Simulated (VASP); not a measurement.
**Run report: RbBr, band-structure run (part 2 of 2)**

Continued. System: RbBr (2 atoms in the cell). Method: Kohn-Sham DFT of a periodic cell, PBE, VASP PAW PBE potentials, recommended, no spin polarisation (VASP 6.6.1); cutoff 520 eV, 8×8×8 k-mesh, Gaussian smearing of 0.03 eV. The structure derives from an entry of the Crystallography Open Database.

Geometry of the input (Å; fractional positions):
```
0.0000  3.4261  3.4261
3.4261  0.0000  3.4261
3.4261  3.4261  -0.0000
Rb 1.0000  0.0000  -0.0000
Br 0.5000  0.5000  0.5000
```

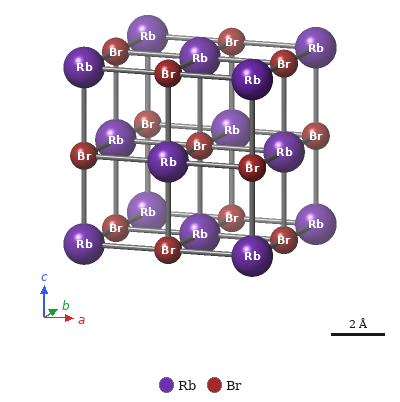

Fig. 1: The structure (ball-and-stick view of the cell 4 times as large as that of the calculation, set on its symmetry axes, seen slightly off an axis). An atom can appear more than once, as a periodic image.

## Parts of OUTCAR, continued
```
 Subroutine GETGRP returns: Found 48 space group operations
 (whereof 48 operations were pure point group operations)
 out of a pool of 48 trial point group operations.

The static configuration has the point symmetry O_h .

Analysis of symmetry for dynamics (positions and initial velocities):
=====================================================================
 Subroutine PRICEL returns:
 Original cell was already a primitive cell.

 Routine SETGRP: Setting up the symmetry group for a
 face centered cubic supercell.

 Subroutine GETGRP returns: Found 48 space group operations
 (whereof 48 operations were pure point group operations)
 out of a pool of 48 trial point group operations.

The dynamic configuration has the point symmetry O_h .

 Subroutine INISYM returns: Found 48 space group operations
 (whereof 48 operations are pure point group operations),
 and found     1 'primitive' translations

----------------------------------------------------------------------------------------

                                     Primitive cell

  volume of cell :      80.4293

  direct lattice vectors                    reciprocal lattice vectors
     0.000000000  3.426058445  3.426058445    -0.145940301  0.145940301  0.145940301
     3.426058445  0.000000000  3.426058445     0.145940301 -0.145940301  0.145940301
     3.426058445  3.426058445  0.000000000     0.145940301  0.145940301 -0.145940301

  length of vectors
     4.845178319  4.845178319  4.845178319     0.252776016  0.252776016  0.252776016

  position of ions in fractional coordinates (direct lattice)
     0.000000000  0.000000000  0.000000000
     0.500000000  0.500000000  0.500000000

  ion indices of the primitive-cell ions
   primitive index   ion index
                 1           1
                 2           2

----------------------------------------------------------------------------------------

 KPOINTS: Automatic mesh

Automatic generation of k-mesh.
 Grid dimensions read from file:
 generate k-points for:    8    8    8

 Generating k-lattice:

  Cartesian coordinates                     Fractional coordinates (reciprocal lattice)
    -0.018242538  0.018242538  0.018242538     0.125000000  0.000000000  0.000000000
     0.018242538 -0.018242538  0.018242538     0.000000000  0.125000000  0.000000000
     0.018242538  0.018242538 -0.018242538     0.000000000  0.000000000  0.125000000

  Length of vectors
     0.031597002  0.031597002  0.031597002

  Shift w.r.t. Gamma in fractional coordinates (k-lattice)
     0.000000000  0.000000000  0.000000000

 Subroutine IBZKPT returns following result:
 ===========================================

 Found     29 irreducible k-points:

 Following reciprocal coordinates:
            Coordinates               Weight
  0.000000  0.000000  0.000000      1.000000
  0.125000  0.000000  0.000000      8.000000
  0.250000  0.000000  0.000000      8.000000
  0.375000  0.000000  0.000000      8.000000
  0.500000  0.000000  0.000000      4.000000
  0.125000  0.125000  0.000000      6.000000
  0.250000  0.125000  0.000000     24.000000
  0.375000  0.125000  0.000000     24.000000
  0.500000  0.125000  0.000000     24.000000
 -0.375000  0.125000  0.000000     24.000000
 -0.250000  0.125000  0.000000     24.000000
 -0.125000  0.125000  0.000000     12.000000
  0.250000  0.250000  0.000000      6.000000
  0.375000  0.250000  0.000000     24.000000
  0.500000  0.250000  0.000000     24.000000
 -0.375000  0.250000  0.000000     24.000000
 -0.250000  0.250000  0.000000     12.000000
  0.375000  0.375000  0.000000      6.000000
  0.500000  0.375000  0.000000     24.000000
 -0.375000  0.375000  0.000000     12.000000
  0.500000  0.500000  0.000000      3.000000
  0.375000  0.250000  0.125000     24.000000
  0.500000  0.250000  0.125000     48.000000
 -0.375000  0.250000  0.125000     24.000000
 [... further k-points ...]
   k-points           NKPTS =     29   k-points in BZ     NKDIM =     29   number of bands    NBANDS=     15
   number of dos      NEDOS =    301   number of ions     NIONS =      2
   total plane-waves  NPLWV =  46656
   dimension x,y,z NGX =    36 NGY =   36 NGZ =   36
   dimension x,y,z NGXF=    72 NGYF=   72 NGZF=   72
   ions per type =               1   1
   NGX,Y,Z   is equivalent  to a cutoff of  12.35, 12.35, 12.35 a.u.
   NGXF,Y,Z  is equivalent  to a cutoff of  24.70, 24.70, 24.70 a.u.
 SYSTEM =  RbBr
   PREC   = accura    normal or accurate (medium, high low for compatibility)
   ISTART =      0    job   : 0-new  1-cont  2-samecut
   ICHARG =      2    charge: 1-file 2-atom 10-const
   ISPIN  =      1    spin polarized calculation?
   LNONCOLLINEAR =      F non collinear calculations
   LSORBIT =      F    spin-orbit coupling
   LASPH  =      T    aspherical Exc in radial PAW
   ENCUT  =  520.0 eV  38.22 Ry    6.18 a.u.   9.01  9.01  9.01*2*pi/ulx,y,z
   NELM   =     80;   NELMIN=  2; NELMDL= -5     # of ELM steps
   EDIFF  = 0.1E-05   stopping-criterion for ELM
   LREAL  =      F    real-space projection
   EDIFFG = 0.1E-04   stopping-criterion for IOM
   NSW    =      0    number of steps for IOM
   IBRION =     -1    ionic relax: 0-MD 1-quasi-New 2-CG
   NFREE  =      0    steps in history (QN), initial steepest desc. (CG)
   ISIF   =      2    stress and relaxation
   ISYM   =      2    0-nonsym 1-usesym 2-fastsym
   POTIM  = 0.5000    time-step for ionic-motion
   TEBEG  =    0.0;   TEEND  =   0.0 temperature during run
   PSTRESS=    0.0 pullay stress
   NELECT =      16.0000    total number of electrons
   NUPDOWN=      -1.0000    fix difference up-down
   EMIN   =  10.00;   EMAX   =-10.00  energy-range for DOS
   EFERMI =   0.00;   METHOD = LEGACY
   ISMEAR =     0;   SIGMA  =   0.03  broadening in eV -4-tet -1-fermi 0-gaus
   EFERMI_NEDOS =   21; number of points for ismear=-14 and -15
   IALGO  =     38    algorithm
   IMIX   =      4    mixing-type and parameters
     AMIX     =   0.40;   BMIX     =  1.00
     AMIX_MAG =   1.60;   BMIX_MAG =  1.00
  volume/ion in A,a.u.               =      40.21       271.38
  Fermi-wavevector in a.u.,A,eV,Ry     =   0.955675  1.805963 12.426391  0.913314
  Thomas-Fermi vector in A             =   2.084534
   LORBIT       =      0    0 simple, 1 ext, 2 COOP (PROOUT), +10 PAW based schemes
   GGA     = PE    functional components
   LHFCALC =     F    Hartree Fock is set to
   AEXX    =    0.0000 exact exchange contribution
   IVDW    =     0    specifies the selected vdW correction
   LEPSILON=     F    determine dielectric tensor
   LRPA    =     F    only Hartree local field effects (RPA)
 non-spin polarized calculation
 Gauss-broadening in eV      SIGMA  =   0.03
  energy-cutoff  :      520.00
  volume of cell :       80.43
 maximum number of plane-waves:      2200
   NGX = 17   NGY = 17   NGZ = 17

 number of electron      15.9999999 magnetization

 Free energy of the ion-electron system (eV)
  ---------------------------------------------------
  ext. energy  EPLUGINS =         0.00000000
  ---------------------------------------------------
  free energy    TOTEN  =        -6.09691132 eV

  energy without entropy =       -6.09691132  energy(sigma->0) =       -6.09691132

 E-fermi :  -1.5438     XC(G=0):  -7.2369     alpha+bet : -6.3114

 val. band max:       -1.7489481964   @ k =   0.0000   0.0000   0.0000
 cond. band min:       2.6152524754   @ k =   0.0000   0.0000   0.0000
 fundamental gap:      4.3642006718
 Fermi energy:        -1.5438087913

 k-point     1 :       0.0000    0.0000    0.0000
  band No.  band energies     occupation
      1     -26.1617      2.00000
      2     -13.9307      2.00000
      3     -10.2386      2.00000
      4     -10.2386      2.00000
      5     -10.2386      2.00000
      6      -1.7489      2.00000
      7      -1.7489      2.00000
      8      -1.7489      2.00000
      9       2.6153      0.00000
     10       5.5306      0.00000
     11       5.5306      0.00000
     12       5.5306      0.00000
     13       6.4195      0.00000
     14       6.4195      0.00000
     15       9.2456      0.00000

 k-point     2 :       0.1250    0.0000    0.0000
  band No.  band energies     occupation
      1     -26.1603      2.00000
      2     -13.9371      2.00000
      3     -10.2397      2.00000
      4     -10.2397      2.00000
      5     -10.2315      2.00000
      6      -1.9345      2.00000
      7      -1.8053      2.00000
      8      -1.8053      2.00000
      9       2.9934      0.00000
     10       5.4357      0.00000
     11       5.7171      0.00000
     12       5.7171      0.00000
     13       6.6526      0.00000
     14       6.6526      0.00000
     15       9.8340      0.00000

 k-point     3 :       0.2500    0.0000    0.0000
  band No.  band energies     occupation
      1     -26.1570      2.00000
      2     -13.9523      2.00000
      3     -10.2424      2.00000
      4     -10.2424      2.00000
      5     -10.2144      2.00000
      6      -2.3109      2.00000
      7      -1.9350      2.00000
      8      -1.9350      2.00000
      9       3.8846      0.00000
     10       5.4009      0.00000
     11       6.2540      0.00000
     12       6.2540      0.00000
     13       7.2921      0.00000
     14       7.2921      0.00000
     15      10.6546      0.00000

 k-point     4 :       0.3750    0.0000    0.0000
  band No.  band energies     occupation
      1     -26.1536      2.00000
      2     -13.9674      2.00000
      3     -10.2451      2.00000
      4     -10.2451      2.00000
      5     -10.1975      2.00000
      6      -2.6232      2.00000
      7      -2.0570      2.00000
      8      -2.0570      2.00000
      9       4.7468      0.00000
     10       5.6903      0.00000
     11       7.0686      0.00000
     12       7.0686      0.00000
     13       8.1124      0.00000
     14       8.1124      0.00000
     15       9.5266      0.00000

 k-point     5 :       0.5000    0.0000    0.0000
  band No.  band energies     occupation
      1     -26.1522      2.00000
      2     -13.9735      2.00000
      3     -10.2462      2.00000
      4     -10.2462      2.00000
      5     -10.1905      2.00000
      6      -2.7398      2.00000
      7      -2.1056      2.00000
      8      -2.1056      2.00000
      9       5.0668      0.00000
     10       5.9710      0.00000
     11       7.7419      0.00000
     12       7.7419      0.00000
     13       8.4190      0.00000
     14       8.4190      0.00000
     15       9.1529      0.00000

 [... the levels of 18 k-points are left out ...]

 k-point    24 :      -0.3750    0.2500    0.1250
  band No.  band energies     occupation
      1     -26.1508      2.00000
      2     -13.9397      2.00000
      3     -10.3071      2.00000
      4     -10.2925      2.00000
      5     -10.2187      2.00000
      6      -2.5160      2.00000
      7      -2.1020      2.00000
      8      -2.0812      2.00000
      9       5.2255      0.00000
     10       5.6670      0.00000
     11       7.1270      0.00000
     12       7.2473      0.00000
     13       8.1557      0.00000
     14       9.0213      0.00000
     15       9.2018      0.00000

 [... further k-points ...]

------------------------ aborting loop because EDIFF is reached ----------------------------------------

  FORCE on cell =-STRESS in cart. coord.  units (eV):
  Direction    XX          YY          ZZ          XY          YZ          ZX
  --------------------------------------------------------------------------------------
  -------------------------------------------------------------------------------------
  Total        0.5217301      0.5217301      0.5217301     -0.0000000      0.0000000      0.0000000
  in kB       10.3930302     10.3930302     10.3930302     -0.0000000      0.0000000      0.0000000
  external PRESSURE =      10.3930302 kB  Pullay stress =       0.0000000 kB

 VOLUME and BASIS-vectors are now :
 -----------------------------------------------------------------------------
  energy-cutoff  :      520.00
  volume of cell :       80.43
      direct lattice vectors                 reciprocal lattice vectors
     0.000000000  3.426058445  3.426058445    -0.145940301  0.145940301  0.145940301
     3.426058445  0.000000000  3.426058445     0.145940301 -0.145940301  0.145940301
     3.426058445  3.426058445  0.000000000     0.145940301  0.145940301 -0.145940301

 POSITION                                       TOTAL-FORCE (eV/Angst)
 -----------------------------------------------------------------------------------
      0.00000      0.00000      0.00000        -0.000000      0.000000     -0.000000
      3.42606      3.42606      3.42606         0.000000     -0.000000      0.000000
 -----------------------------------------------------------------------------------
    total drift:                                0.000000      0.000000      0.000000

  FREE ENERGIE OF THE ION-ELECTRON SYSTEM (eV)
  ---------------------------------------------------
  free  energy   TOTEN  =        -6.0969113236 eV

  energy  without entropy=       -6.0969113236  energy(sigma->0) =       -6.09691132
```

## CONTCAR
```
RbBr
   1.00000000000000
     0.0000000000000000    3.4260584453999998    3.4260584453999998
     3.4260584453999998    0.0000000000000000    3.4260584453999998
     3.4260584453999998    3.4260584453999998    0.0000000000000000
  Rb              Br
     1     1
Direct
     0.0000000000000000    0.0000000000000000    0.0000000000000000
     0.5000000000000000    0.5000000000000000    0.5000000000000000

  0.00000000E+00  0.00000000E+00  0.00000000E+00
  0.00000000E+00  0.00000000E+00  0.00000000E+00
```

## Results in brief

```json
{"quantity": "outcome", "value": "converged"}
{"quantity": "space group (tolerance 0.01 Å)", "value": "Fm-3m (225)"}
{"quantity": "electrons treated", "value": "16"}
{"quantity": "free energy", "value": "−6.0969 eV"}
{"quantity": "gap on the k-point mesh", "value": "4.36 eV"}
{"quantity": "gap on the band path", "value": "4.36 eV"}
{"quantity": "pressure", "value": "1.04 GPa"}
{"quantity": "largest force (length of the vector)", "value": "under 0.001 eV/Å"}
{"quantity": "hardware", "value": "1 thread of AMD EPYC (Zen 3), 360 GiB of memory available, shared host"}
{"quantity": "wall time", "value": "4.7 min"}
{"quantity": "peak memory", "value": "0.19 GiB"}
```
